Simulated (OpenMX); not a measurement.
**A series of single points on RuSi**

System: RuSi (Pm-3m, 2 atoms in the cell).
Method: Kohn-Sham DFT of a periodic cell, PBE, OpenMX 2013 PBE set, no spin polarisation (OpenMX 3.8.5).

The 7 runs differ only in the geometry, by an even scaling of the cell at fixed fractional positions. The structure derives from a Materials Project entry.

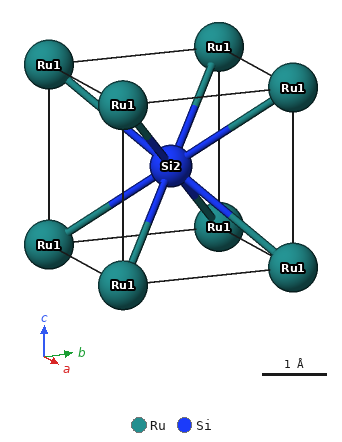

Figure 1. The structure of run 4 (ball-and-stick view of the cell of the calculation, seen slightly off an axis; atoms are numbered from 1 in the order of the input).

**Input of run 4**
```
System.CurrrentDirectory             ./
System.Name                          SiRu
DATA.PATH                            ./DFT_DATA13
level.of.stdout                      1
level.of.fileout                     0
Species.Number                       2
<Definition.of.Atomic.Species
  Ru  Ru7.0-s3p2d2           Ru_PBE13
  Si  Si7.0-s2p2d1           Si_PBE13
Definition.of.Atomic.Species>

Atoms.Number                         2
Atoms.SpeciesAndCoordinates.Unit     FRAC
<Atoms.SpeciesAndCoordinates
    1  Ru    0.0000000000    0.0000000000    0.0000000000   7.000  7.000
    2  Si    0.5000000000    0.5000000000    0.5000000000   2.000  2.000
Atoms.SpeciesAndCoordinates>

Atoms.UnitVectors.Unit               Ang
<Atoms.UnitVectors
     2.9161240700    0.0000000000    0.0000000000
     0.0000000000    2.9161240700    0.0000000000
     0.0000000000    0.0000000000    2.9161240700
Atoms.UnitVectors>

scf.XcType                           GGA-PBE
scf.SpinPolarization                 off
scf.ElectronicTemperature            580.226
scf.energycutoff                     400.0
scf.maxIter                          100
scf.EigenvalueSolver                 band
scf.Kgrid                            9 9 9
scf.Mixing.Type                      rmm-diisk
scf.Init.Mixing.Weight               0.05
scf.Min.Mixing.Weight                0.001
scf.Max.Mixing.Weight                0.3
scf.Mixing.History                   25
scf.Mixing.StartPulay                8
scf.criterion                        1.0e-8
scf.stress.tensor                    on
MD.Type                              nomd
```

Command:
```bash
openmx SiRu.dat -nt 1 > SiRu.std
```

Run 3 has the same physical settings and fractional positions; its lattice vectors (Å) are:
```
   2.896552    0.000000    0.000000
   0.000000    2.896552    0.000000
   0.000000    0.000000    2.896552
```

**Results, with one run withheld**

| run | volume per atom (Å³) | free energy per atom, from the lowest run given (meV) |
| --- | --- | --- |
| 1 | 11.655 | 109.77 |
| 2 | 11.903 | 67.41 |
| 3 | 12.151 | ? |
| 4 | 12.399 | 15.29 |
| 5 | 12.647 | 3.56 |
| 6 | 12.895 | 0.00 |
| 7 | 13.143 | 3.91 |

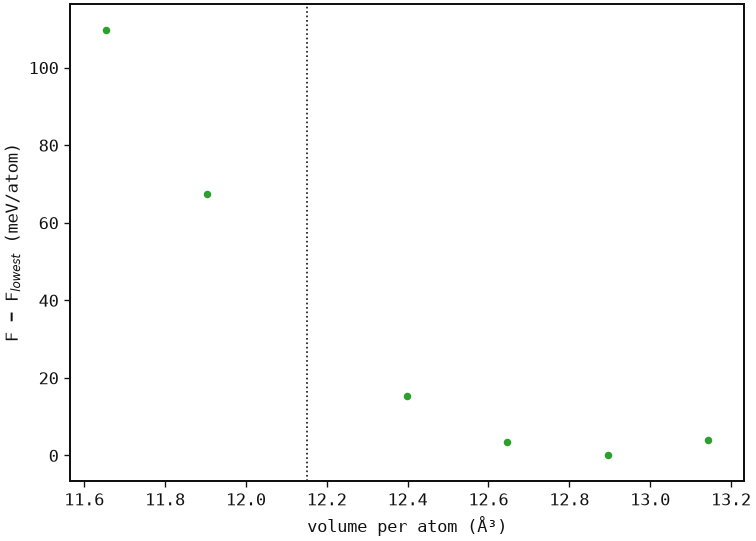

Figure 2. Free energy per atom of the runs given; the dotted line marks run 3.

Estimate the energy of run 3 from the others.

A cubic polynomial in V^(−2/3) (the Birch–Murnaghan form), fitted to the 6 runs given, misses them by at most 0.04 meV per atom. With x = V^(−2/3) − 0.18644 Å⁻², it reads F = 13.863 + 6194.3 x + 6.9424e+05 x² + 6.1591e+05 x³ (meV per atom). At run 3 it gives 36.28 meV per atom, and the run itself gives 36.26. The fit has its minimum at 12.884 Å³ per atom, where V d²F/dV² gives 251 GPa: the bulk modulus at this level, since symmetry fixes the shape and the positions.

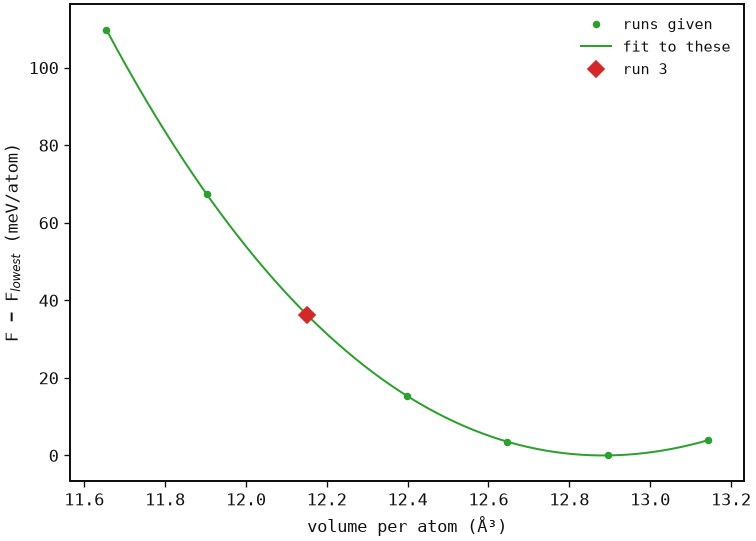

Figure 3. The fit and the withheld run.

**Some lines of the output (run 3)**
```
[...]
  Cell_Volume =    163.998764351565 (Bohr^3)
        Total energy (Hartree) at MD = 1
   kloop=0
   kloop=1
   kloop=364
```

Notes: With a small basis of atomic orbitals these values can differ much from converged plane-wave results.

Timing: 7 timed runs behind this (PBE single point; inputs of 2 atoms) took 80 s to 1.7 min of wall time each (median 92 s), on one thread of Arm Neoverse V2. The hosts were shared, so the times are rough.
